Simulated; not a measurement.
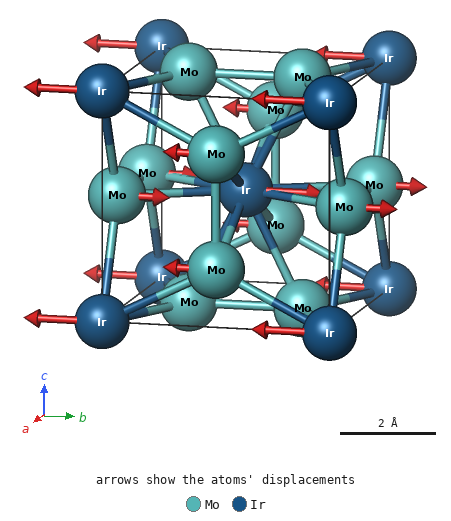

One vibrational mode of a crystal of Mo₃Ir at the zone centre. The red arrows give the relative displacements of the atoms. The picture is a ball-and-stick view of the cell of the calculation, seen slightly off an axis.

Theory: DFT PBE, scalar-relativistic, plane waves, PAW.

Input file:
```yaml
crystal:
  lattice:
    - [4.9931424118, 0.0, 0.0]
    - [0.0, 4.9931424118, 0.0]
    - [0.0, 0.0, 4.9931424118]
  atoms:
    - { symbol: Mo, position: [0.5, 0.25, 0.0] }
    - { symbol: Mo, position: [0.5, 0.75, 0.0] }
    - { symbol: Mo, position: [0.25, 0.0, 0.5] }
    - { symbol: Mo, position: [0.75, 0.0, 0.5] }
    - { symbol: Mo, position: [0.0, 0.5, 0.25] }
    - { symbol: Mo, position: [0.0, 0.5, 0.75] }
    - { symbol: Ir, position: [0.5, 0.5, 0.5] }
    - { symbol: Ir, position: [0.0, 0.0, 0.0] }
basis:
  ecutwfc: 420
kpoints:
  mp_grid: { grid: [8, 8, 8] }
hamiltonian:
  xc: pbe
scf:
  occupations: { method: fermi_dirac, width: 0.15 }
output:
  eigenvalues: true
phonons:
  method: dfpt
  eigenvectors: true
```

Run as
```bash
dft run input.yaml --threads 1 --pin off --max-ram 2560MiB --backend cpu --events-out ev --progress --plain --runs-dir out
```

The frequencies depend somewhat on the k-mesh and the smearing.

**Describe the mode and give its frequency.**

This is the T₂u mode (triply degenerate; one member of the set is drawn) at 86 cm⁻¹, the lowest optical level, silent by symmetry (neither infrared- nor Raman-active). All motion is along b; atoms of one kind move against one another, with no net shift of any sublattice; the kinetic energy is shared as Ir 78 %, Mo 22 %.

Run time: the PBE phonon run behind this took 12 min of wall time on one thread of Intel Xeon Platinum 8488C (Sapphire Rapids), with a peak memory of 1.5 GiB. The host was shared with other jobs. The program was a development build.
